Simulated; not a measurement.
Nudged elastic band, with input and output: Al4Ga4P8H (charge +1) (part 1 of 2)

The run: nudged elastic band of Al4Ga4P8H (defect cell, 17 atoms in the cell, total charge +1). Method and program: DFT PBE, scalar-relativistic, plane waves, PAW, no spin polarisation.

The structure derives from a Materials Project entry. It belongs to a series of runs on one base structure; here: climbing-image band for the jump of H by 0.69 A. Figures and captions count atoms from 1; the log counts them from 0 in places.

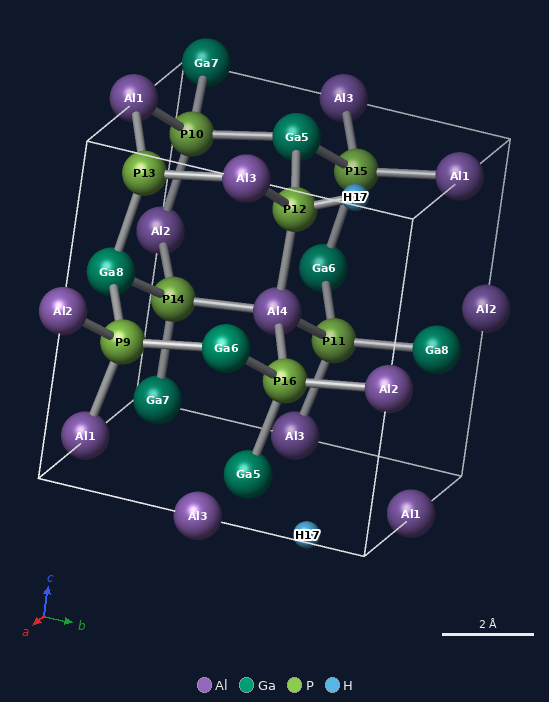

The structure as given in the input (ball-and-stick view of the cell of the calculation, seen slightly off an axis; atoms are numbered from 1 in the order of the input).

### Results in brief

| quantity | value |
| --- | --- |
| outcome | converged |
| highest image above the start | 0.003 eV |
| highest image above the end | 0.003 eV |
| electrons treated | 104 |
| hardware | 4 threads of AMD EPYC (Zen 3), 24 GiB of memory available, shared host |
| wall time | 2.9 min (CPU time 8.1 min) |
| peak memory | 2.2 GiB |

### Notes

The order of the saddle point was not checked.

### Input
```yaml
crystal:
  lattice:
    - [3.896075142, -3.896075142, 5.5019999428]
    - [-3.896075142, -3.896075142, -5.5019999428]
    - [3.896075142, 3.896075142, -5.5019999428]
  atoms:
    - { symbol: Al, position: [0.4992214287, -0.0069432275, 0.0061611911] }
    - { symbol: Al, position: [-0.0064042608, 4.3387e-05, 0.4945426622] }
    - { symbol: Al, position: [0.0025161213, 0.4894212266, 0.0030120312] }
    - { symbol: Al, position: [0.5016641663, 0.5102786195, 0.4945953867] }
    - { symbol: Ga, position: [0.4884963101, 0.4900758899, 0.0033544476] }
    - { symbol: Ga, position: [0.0009313893, 0.5014800885, 0.5015511393] }
    - { symbol: Ga, position: [0.0512874725, 0.0784711346, 0.0252228437] }
    - { symbol: Ga, position: [0.5007785713, -4.3387e-05, 0.4937143759] }
    - { symbol: P, position: [0.752564272, 0.1287642502, 0.3754753423] }
    - { symbol: P, position: [0.2483217924, 0.1168578542, 0.8691756152] }
    - { symbol: P, position: [0.2479406116, 0.6271680661, 0.3745156536] }
    - { symbol: P, position: [0.7178661547, 0.5742382575, 0.8634254192] }
    - { symbol: P, position: [0.7372599549, 0.1177530591, 0.8694094614] }
    - { symbol: P, position: [0.2608889068, 0.1358760684, 0.3868187356] }
    - { symbol: P, position: [0.2465841539, 0.6206901855, 0.8751627915] }
    - { symbol: P, position: [0.753411589, 0.6278905176, 0.3754843464] }
    - { symbol: H, position: [-0.1089735912, 0.7923150615, -0.0097622414] }
total_charge: 1
basis:
  ecutwfc: 420
  xc_grid: 2
kpoints:
  mp_grid: { grid: [3, 3, 3], shift: [0.0, 0.0, 0.0] }
hamiltonian:
  xc: pbe
scf:
  occupations: { method: gaussian, width: 0.02 }
output:
  forces: true
neb:
  images: 5
  f_tol: 0.05
  max_iterations: 70
  order_check: false
  final_atoms:
    - { symbol: Al, position: [0.5055007248, 4.3387e-05, 0.0064476478] }
    - { symbol: Al, position: [-0.0131044186, -0.0069432275, 0.4938353438] }
    - { symbol: Al, position: [0.0156832329, 0.5102786195, 0.0086144532] }
    - { symbol: Al, position: [0.4864091955, 0.4894212266, 0.4869051054] }
    - { symbol: Ga, position: [0.4867214422, 0.4900758899, 0.0015795797] }
    - { symbol: Ga, position: [-7.10508e-05, 0.5014800885, 0.5005486992] }
    - { symbol: Ga, position: [0.0532482909, 0.0784711346, 0.0271836621] }
    - { symbol: Ga, position: [0.5062422371, -4.3387e-05, 0.4991780417] }
    - { symbol: P, position: [0.7532889079, 0.1287642502, 0.3761999782] }
    - { symbol: P, position: [0.247682239, 0.1168578542, 0.8685360618] }
    - { symbol: P, position: [0.2526524124, 0.6271680661, 0.3792274545] }
    - { symbol: P, position: [0.7108128383, 0.5742382575, 0.8563721028] }
    - { symbol: P, position: [0.7490573329, 0.1358760684, 0.8749871616] }
    - { symbol: P, position: [0.2483435977, 0.1177530591, 0.3804931042] }
    - { symbol: P, position: [0.2524061712, 0.6278905176, 0.8744789286] }
    - { symbol: P, position: [0.7455273941, 0.6206901855, 0.3741060316] }
    - { symbol: H, position: [-0.1979226971, 0.7923150615, -0.0987113472] }
```

Launched with:
```bash
dft run input.yaml --threads 4 --pin off --max-ram 8192MiB --backend cpu --events-out ev --progress --plain --runs-dir out
```

### The program's output
```
Warning: neb: disabling space-group detection — the band's intermediate images generally break the endpoint symmetry, so no spatial operation reduces the k-mesh or symmetrises the density, except that a semilocal band can use its path's symmetry ahead of convergence; time reversal is kept, so that k and −k are solved as one point where they differ and the mesh holds both, and exact exchange and, on two spinor components, a DFT+U term hold to it where the run has them: on two components no moment then forms, and a state that bears one, which a typed moment (crystal.atoms[].spin; refused beside efield: under a hybrid functional) reaches, can lie lower, under hf by electronvolts; crystal.symmetry.detect: false (a key that needs symmetry detection or time reversal refuses this as the deck is read) with time_reversal: false beside it drops time reversal too
Engine: dft, x86_64-unknown-linux-gnu
Pseudopotentials: kind: paw
Pseudopotential: Al, paw, valence charge 3, recommended cutoff 420 eV (normal), Al.paw
Pseudopotential: Ga, paw, valence charge 13, recommended cutoff 420 eV (normal), Ga.paw
Pseudopotential: P, paw, valence charge 5, recommended cutoff 420 eV (normal), P.paw
Pseudopotential: H, paw, valence charge 1, recommended cutoff 420 eV (normal), H.paw
Functional definition: PBE
  parameter kappa = 0.804
  parameter beta = 0.06672455060314922
  exchange = pbe_x(kappa = kappa, mu = beta*pi^2/3)
  correlation = pbe_c(beta = beta)
parallel-image band execution: 4 concurrent image workers
NEB image 0
Crystal: 17 atoms, lattice volume = 334.068 Å³
Basis set: ecut = 420 eV, 6463 PW (Γ), exchange–correlation on 108×108×108 points (8 copies of the dense FFT grid, shifted against one another)
Bands: 69, of which v1, the nominal top of the filled ones, is band 52 counted from 1 (51 counted from 0)
Symmetry: 1 space group operations
k-points: 14 of 27 (time reversal used)
Non-local potential: Al, projectors of the file, l = 0: 2, l = 1: 2, l = 2: 1
Non-local potential: Ga, projectors of the file, l = 0: 2, l = 1: 2, l = 2: 3, l = 3: 1
Non-local potential: P, projectors of the file, l = 0: 2, l = 1: 2, l = 2: 2
Non-local potential: H, projectors of the file, l = 0: 2, l = 1: 1
PAW form: soft (Blöchl's): semilocal exchange-correlation on the pseudo side does not see the compensation charge
PAW one-centre angular grid: Al, 110 points (default); XC on 64 Gauss nodes
PAW one-centre angular grid: Ga, 590 points (default); XC on 64 Gauss nodes
PAW one-centre angular grid: P, 110 points (default); XC on 64 Gauss nodes
PAW one-centre angular grid: H, 110 points (default); XC on 64 Gauss nodes
Initial density: superposition of atomic densities (neutral atoms scaled as one to the charged cell's electrons: chi_scale 0, normalization atom), corrected by the library's trained network
Initial wavefunctions: pseudopotential atomic-orbital guess
Functional: x = pbe(κ = 0.804, μ = 0.2195149727645171), c = pbe(β = 0.06672455060314922)
SCF iter   1: F=—  HF=-23357.899063 eV  |F-HF|=—  |Δ(HF+E_count)|=         —  Δρ=2.32e-2  dr2=1.88e0  ethr=1.77e-3  ⟨swp⟩=8.6  Hψ=4672  notcnv=0  defer=28
preconditioner: auto → Resta (q_TF=auto, 2.246 Å⁻¹)  ε∞=3.5  [insulator: Δε(μ)=0.967 eV  Ē_g=13.033 eV  σ=0.020 eV  W_gap=1.00  n_scr=58 (ndim 8)  ℏωp=20.7 eV  f_vac=0.000  D(μ)=0.00/eV (n_scr^D=0)  ε∞_Penn≈3.5]
SCF iter   2: F=—  HF=-23357.252141 eV  |F-HF|=—  |Δ(HF+E_count)|=   6.47e-1  Δρ=5.09e-3  dr2=1.14e-1  ethr=1.77e-3  ⟨swp⟩=3.0  Hψ=2001  notcnv=0  defer=156
SCF iter   3: F=—  HF=-23357.164562 eV  |F-HF|=—  |Δ(HF+E_count)|=   8.76e-2  Δρ=3.44e-3  dr2=4.25e-2  ethr=1.10e-4  ⟨swp⟩=2.3  Hψ=1636  notcnv=0  defer=156
SCF iter   4: F=—  HF=-23357.154016 eV  |F-HF|=—  |Δ(HF+E_count)|=   1.05e-2  Δρ=7.59e-4  dr2=1.80e-3  ethr=4.08e-5  ⟨swp⟩=3.1  Hψ=1697  notcnv=0  defer=156
SCF iter   5: F=—  HF=-23357.157275 eV  |F-HF|=—  |Δ(HF+E_count)|=   3.26e-3  Δρ=1.88e-4  dr2=1.80e-4  ethr=1.73e-6  ⟨swp⟩=2.0  Hψ=1605  notcnv=0  defer=156
SCF iter   6: F=—  HF=-23357.157292 eV  |F-HF|=—  |Δ(HF+E_count)|=   1.72e-5  Δρ=5.95e-5  dr2=1.50e-5  ethr=1.73e-7  ⟨swp⟩=2.0  Hψ=1538  notcnv=0  defer=156
SCF iter   7: F=—  HF=-23357.157282 eV  |F-HF|=—  |Δ(HF+E_count)|=   1.07e-5  Δρ=3.88e-5  dr2=4.79e-6  ethr=1.44e-8  ⟨swp⟩=2.0  Hψ=1694  notcnv=0  defer=156
SCF iter   8: F=—  HF=-23357.157281 eV  |F-HF|=—  |Δ(HF+E_count)|=   5.94e-7  Δρ=1.13e-5  dr2=8.63e-7  ethr=4.60e-9  ⟨swp⟩=2.0  Hψ=1538  notcnv=0  defer=156
SCF iter   9: F=-23357.157282 eV  HF=-23357.157282 eV  |F-HF|=7.34e-8  |Δ(HF+E_count)|=   4.26e-7  Δρ=2.97e-6  dr2=4.13e-8  ethr=9.62e-11  ⟨swp⟩=3.7  Hψ=3876  notcnv=0
SCF 1 converged in 9 iterations: F = -23357.157282 eV  dr2 = 4.13e-8
  greatest PAW one-centre occupation: 0.995 electrons in one spin orbital (limit 2), on the Ga atom at site 6 (counted from 0), in its partial waves of l = 2
NSCF: frozen V_eff on 14 k-points
NEB image 6
SCF iter   1: F=—  HF=-23357.899129 eV  |F-HF|=—  |Δ(HF+E_count)|=         —  Δρ=2.32e-2  dr2=1.88e0  ethr=1.77e-3  ⟨swp⟩=8.6  Hψ=4699  notcnv=0  defer=28
SCF iter   2: F=—  HF=-23357.252158 eV  |F-HF|=—  |Δ(HF+E_count)|=   6.47e-1  Δρ=5.09e-3  dr2=1.14e-1  ethr=1.77e-3  ⟨swp⟩=3.0  Hψ=1999  notcnv=0  defer=156
SCF iter   3: F=—  HF=-23357.164569 eV  |F-HF|=—  |Δ(HF+E_count)|=   8.76e-2  Δρ=3.44e-3  dr2=4.25e-2  ethr=1.10e-4  ⟨swp⟩=2.4  Hψ=1635  notcnv=0  defer=156
SCF iter   4: F=—  HF=-23357.154014 eV  |F-HF|=—  |Δ(HF+E_count)|=   1.06e-2  Δρ=7.59e-4  dr2=1.80e-3  ethr=4.08e-5  ⟨swp⟩=3.1  Hψ=1697  notcnv=0  defer=156
SCF iter   5: F=—  HF=-23357.157267 eV  |F-HF|=—  |Δ(HF+E_count)|=   3.25e-3  Δρ=1.87e-4  dr2=1.80e-4  ethr=1.73e-6  ⟨swp⟩=2.0  Hψ=1605  notcnv=0  defer=156
SCF iter   6: F=—  HF=-23357.157287 eV  |F-HF|=—  |Δ(HF+E_count)|=   1.97e-5  Δρ=5.97e-5  dr2=1.50e-5  ethr=1.73e-7  ⟨swp⟩=2.0  Hψ=1538  notcnv=0  defer=156
SCF iter   7: F=—  HF=-23357.157282 eV  |F-HF|=—  |Δ(HF+E_count)|=   4.92e-6  Δρ=3.88e-5  dr2=4.81e-6  ethr=1.44e-8  ⟨swp⟩=2.0  Hψ=1694  notcnv=0  defer=156
SCF iter   8: F=—  HF=-23357.157281 eV  |F-HF|=—  |Δ(HF+E_count)|=   5.89e-7  Δρ=1.13e-5  dr2=8.75e-7  ethr=4.62e-9  ⟨swp⟩=2.0  Hψ=1538  notcnv=0  defer=156
SCF iter   9: F=-23357.157282 eV  HF=-23357.157282 eV  |F-HF|=7.36e-8  |Δ(HF+E_count)|=   4.34e-7  Δρ=2.99e-6  dr2=4.19e-8  ethr=9.62e-11  ⟨swp⟩=3.9  Hψ=3798  notcnv=0
SCF 2 converged in 9 iterations: F = -23357.157282 eV  dr2 = 4.19e-8
[... from here on the iterations of each SCF are left out, up to the last one ...]
NSCF: frozen V_eff on 14 k-points
NEB end point (image 0): max|allowed force component| = 9.648e-3 eV/Å (the criterion of neb.relax_end_points is 1.000e-2)
NEB end point (image 6): max|allowed force component| = 9.648e-3 eV/Å (the criterion of neb.relax_end_points is 1.000e-2)
NEB image 1
preconditioner: auto → Resta (q_TF=auto, 2.246 Å⁻¹)  ε∞=3.5  [insulator: Δε(μ)=0.962 eV  Ē_g=13.039 eV  σ=0.020 eV  W_gap=1.00  n_scr=58 (ndim 8)  ℏωp=20.7 eV  f_vac=0.000  D(μ)=0.00/eV (n_scr^D=0)  ε∞_Penn≈3.5]
SCF 3 converged in 9 iterations: F = -23357.152810 eV  dr2 = 3.92e-8
NEB image 2
preconditioner: auto → Resta (q_TF=auto, 2.246 Å⁻¹)  ε∞=3.5  [insulator: Δε(μ)=0.958 eV  Ē_g=13.043 eV  σ=0.020 eV  W_gap=1.00  n_scr=58 (ndim 8)  ℏωp=20.7 eV  f_vac=0.000  D(μ)=0.00/eV (n_scr^D=0)  ε∞_Penn≈3.5]
SCF 4 converged in 9 iterations: F = -23357.145575 eV  dr2 = 3.85e-8
NEB image 3
preconditioner: auto → Resta (q_TF=auto, 2.246 Å⁻¹)  ε∞=3.5  [insulator: Δε(μ)=0.957 eV  Ē_g=13.044 eV  σ=0.020 eV  W_gap=1.00  n_scr=58 (ndim 8)  ℏωp=20.7 eV  f_vac=0.000  D(μ)=0.00/eV (n_scr^D=0)  ε∞_Penn≈3.5]
SCF 5 converged in 9 iterations: F = -23357.142343 eV  dr2 = 4.10e-8
NEB image 4
SCF 6 converged in 9 iterations: F = -23357.145575 eV  dr2 = 3.90e-8
NEB image 5
SCF 7 converged in 9 iterations: F = -23357.152810 eV  dr2 = 3.96e-8
NEB iter   1: max|band force component| = 4.984e-1 eV/Å  barrier→ = 0.0149 eV  barrier← = 0.0149 eV  CI = image 3  Δτ_max = 0.0200 Å  (63 SCF iters)
NEB image 1
Initial density: handed on by an earlier stage of this run
Initial wavefunctions: those handed on with the density
preconditioner: auto → Resta (q_TF=auto, 2.246 Å⁻¹)  ε∞=3.9  [insulator: Δε(μ)=0.971 eV  Ē_g=12.242 eV  σ=0.020 eV  W_gap=1.00  n_scr=58 (ndim 8)  ℏωp=20.7 eV  f_vac=0.000  D(μ)=0.00/eV (n_scr^D=0)  ε∞_Penn≈3.9]
SCF 8 converged in 6 iterations: F = -23357.155916 eV  dr2 = 3.34e-8
NEB image 2
preconditioner: auto → Resta (q_TF=auto, 2.246 Å⁻¹)  ε∞=3.9  [insulator: Δε(μ)=0.963 eV  Ē_g=12.245 eV  σ=0.020 eV  W_gap=1.00  n_scr=58 (ndim 8)  ℏωp=20.7 eV  f_vac=0.000  D(μ)=0.00/eV (n_scr^D=0)  ε∞_Penn≈3.9]
SCF 9 converged in 6 iterations: F = -23357.153600 eV  dr2 = 8.40e-8
NEB image 3
preconditioner: auto → Resta (q_TF=auto, 2.246 Å⁻¹)  ε∞=3.9  [insulator: Δε(μ)=0.960 eV  Ē_g=12.247 eV  σ=0.020 eV  W_gap=1.00  n_scr=58 (ndim 8)  ℏωp=20.7 eV  f_vac=0.000  D(μ)=0.00/eV (n_scr^D=0)  ε∞_Penn≈3.9]
SCF 10 converged in 7 iterations: F = -23357.152551 eV  dr2 = 1.02e-8
NEB image 4
SCF 11 converged in 6 iterations: F = -23357.153600 eV  dr2 = 8.39e-8
NEB image 5
SCF 12 converged in 6 iterations: F = -23357.155916 eV  dr2 = 3.34e-8
NEB iter   2: max|band force component| = 1.616e-1 eV/Å  barrier→ = 0.0047 eV  barrier← = 0.0047 eV  CI = image 3  Δτ_max = 0.0142 Å  (31 SCF iters)
NEB image 1
preconditioner: auto → Resta (q_TF=auto, 2.246 Å⁻¹)  ε∞=3.9  [insulator: Δε(μ)=0.970 eV  Ē_g=12.242 eV  σ=0.020 eV  W_gap=1.00  n_scr=58 (ndim 8)  ℏωp=20.7 eV  f_vac=0.000  D(μ)=0.00/eV (n_scr^D=0)  ε∞_Penn≈3.9]
SCF 13 converged in 5 iterations: F = -23357.156445 eV  dr2 = 2.40e-8
NEB image 2
preconditioner: auto → Resta (q_TF=auto, 2.246 Å⁻¹)  ε∞=3.9  [insulator: Δε(μ)=0.960 eV  Ē_g=12.244 eV  σ=0.020 eV  W_gap=1.00  n_scr=58 (ndim 8)  ℏωp=20.7 eV  f_vac=0.000  D(μ)=0.00/eV (n_scr^D=0)  ε∞_Penn≈3.9]
SCF 14 converged in 5 iterations: F = -23357.154908 eV  dr2 = 5.25e-8
NEB image 3
preconditioner: auto → Resta (q_TF=auto, 2.246 Å⁻¹)  ε∞=3.9  [insulator: Δε(μ)=0.957 eV  Ē_g=12.245 eV  σ=0.020 eV  W_gap=1.00  n_scr=58 (ndim 8)  ℏωp=20.7 eV  f_vac=0.000  D(μ)=0.00/eV (n_scr^D=0)  ε∞_Penn≈3.9]
SCF 15 converged in 5 iterations: F = -23357.154197 eV  dr2 = 6.10e-8
NEB image 4
SCF 16 converged in 5 iterations: F = -23357.154908 eV  dr2 = 5.23e-8
NEB image 5
iter 1 solved again at ethr=2.24e-7 eV; its pass at ethr=3.10e-3 eV (dr2=2.33e-4 eV) is discarded
SCF iter   1: F=—  HF=-23357.156488 eV  |F-HF|=—  |Δ(HF+E_count)|=         —  Δρ=3.85e-4  dr2=2.59e-4  ethr=2.24e-7  ⟨swp⟩=3.0  Hψ=3606  notcnv=0
SCF iter   2: F=—  HF=-23357.156443 eV  |F-HF|=—  |Δ(HF+E_count)|=   4.54e-5  Δρ=1.96e-4  dr2=6.19e-5  ethr=2.24e-7  ⟨swp⟩=1.9  Hψ=1100  notcnv=0
SCF iter   3: F=—  HF=-23357.156445 eV  |F-HF|=—  |Δ(HF+E_count)|=   2.68e-6  Δρ=1.90e-5  dr2=1.04e-6  ethr=5.95e-8  ⟨swp⟩=2.3  Hψ=1618  notcnv=0
SCF iter   4: F=—  HF=-23357.156445 eV  |F-HF|=—  |Δ(HF+E_count)|=   1.04e-7  Δρ=7.90e-6  dr2=1.79e-7  ethr=9.62e-11  ⟨swp⟩=6.2  Hψ=3811  notcnv=0
SCF iter   5: F=-23357.156445 eV  HF=-23357.156445 eV  |F-HF|=1.89e-8  |Δ(HF+E_count)|=   1.24e-7  Δρ=2.77e-6  dr2=2.39e-8  ethr=9.62e-11  ⟨swp⟩=5.0  Hψ=3450  notcnv=0
SCF 17 converged in 5 iterations: F = -23357.156445 eV  dr2 = 2.39e-8
NEB image 1
NSCF: frozen V_eff on 14 k-points
NEB image 2
NSCF: frozen V_eff on 14 k-points
NEB image 4
NSCF: frozen V_eff on 14 k-points
NEB image 5
NSCF: frozen V_eff on 14 k-points
NEB image 3
NSCF: frozen V_eff on 14 k-points
the band table was solved once a step of the walk had ended and its energy, with any forces and stress, was formed, with the checks that follow a solve (4596 applications of the Hamiltonian). They found nothing against the state; the energy, forces and stress were not computed again (output.eigenvalues in the input reference)
NEB iter   3: max|band force component| = 2.945e-2 eV/Å  barrier→ = 0.0031 eV  barrier← = 0.0031 eV  CI = image 3  Δτ_max = 0.0000 Å  (25 SCF iters)
```

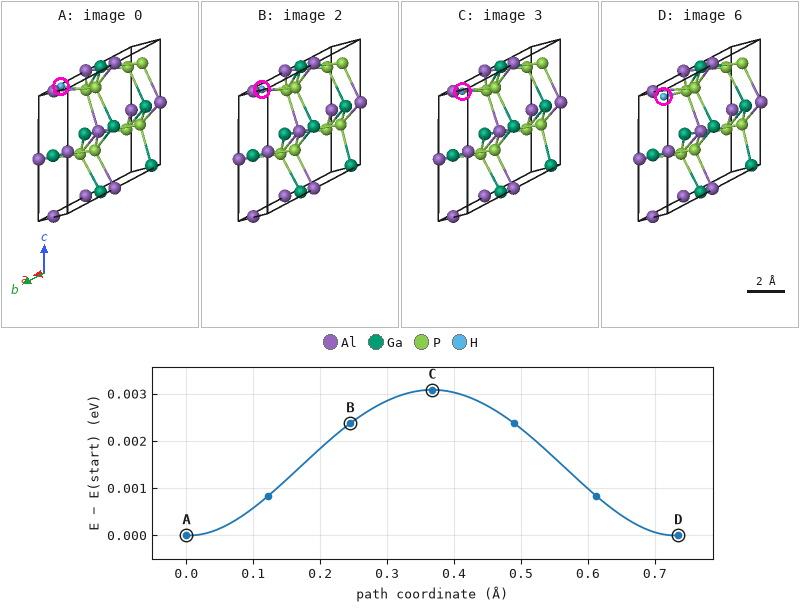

Images of the last band (counted from 0; ball-and-stick, simulation cell, seen at an oblique angle), with the moving atom and its periodic copies ringed, above the energy along the path; the line is a cubic interpolation that uses the forces. The highest image is number 3, 0.003 eV above the start and 0.003 eV above the end (the climbing image); start and end have the same energy. The path is 0.73 Å long, and H17 moves most (0.69 Å). The band converged in 3 iterations.

```
SCF converged after 5 iterations
Free energy (F): -23357.154197 eV
Harris-Foulkes:  -23357.154197 eV  (|F-HF|=5.57e-8)
Internal energy: -23357.154197 eV  (E = F + TS)
E sigma→0 (E₀):  -23357.154197 eV
Fermi energy:    6.181612 eV
--- Per-component energies (eV) ---
  E_band       = -278.488814
  E_kinetic    = 1121.713186
  E_local      = -10450.638017  (includes V_loc(G=0)·N_el)
  E_nonlocal   = 2013.184508
  E_hartree    = 4797.325231
  E_xc         = -928.246579
  E_vxc        = -834.860324  (∫ρ·V_xc dr)
  E_paw        = -14381.537736  (= ΣΔE_a)
  E_vpaw       = -1722.523155  (= ΣTr[D̂ρ^β])
  E_aug_tail   = -0.001708  (compensation charges beyond the density's cutoff)
  E_ewald      = -5528.953081
  E_smearing   = -0.000000  (= −TS)
  E_closure    = -0.000000  (closes the sum)
  E_deformation_potential = 12.520157  (in the stress; not in F)
  Σ components = -23357.154197   (vs F -23357.154197, Δ=0.00e0)
--- Forces (eV/Å), atoms counted from 1 ---
  atom   1  Al     0.00033139     0.00097239     0.00155327
  atom   2  Al    -0.00033146     0.00097244     0.00155326
  atom   3  Al     0.00221103    -0.00392881    -0.00313710
  atom   4  Al    -0.00221106    -0.00392883    -0.00313695
  atom   5  Ga     0.00000005     0.00336745     0.00422205
  atom   6  Ga     0.00000000    -0.00330950    -0.00420436
  atom   7  Ga     0.00000012     0.00156061     0.01724157
  atom   8  Ga     0.00000002     0.00099308     0.00139311
  atom   9  P      0.00000003    -0.00059345    -0.00054484
  atom  10  P     -0.00000004     0.00651544    -0.00015575
  atom  11  P     -0.00000000     0.00054394    -0.00004129
  atom  12  P      0.00000002     0.00927137     0.01763674
  atom  13  P     -0.00352762    -0.00075676    -0.00307104
  atom  14  P      0.00352751    -0.00075684    -0.00307100
  atom  15  P     -0.00037602    -0.00098597     0.00161606
  atom  16  P      0.00037599    -0.00098590     0.00161601
  atom  17  H      0.00000002    -0.00892385    -0.02944733
  max |Σ_I F_I| component: 2.68e-5 eV/Å
```
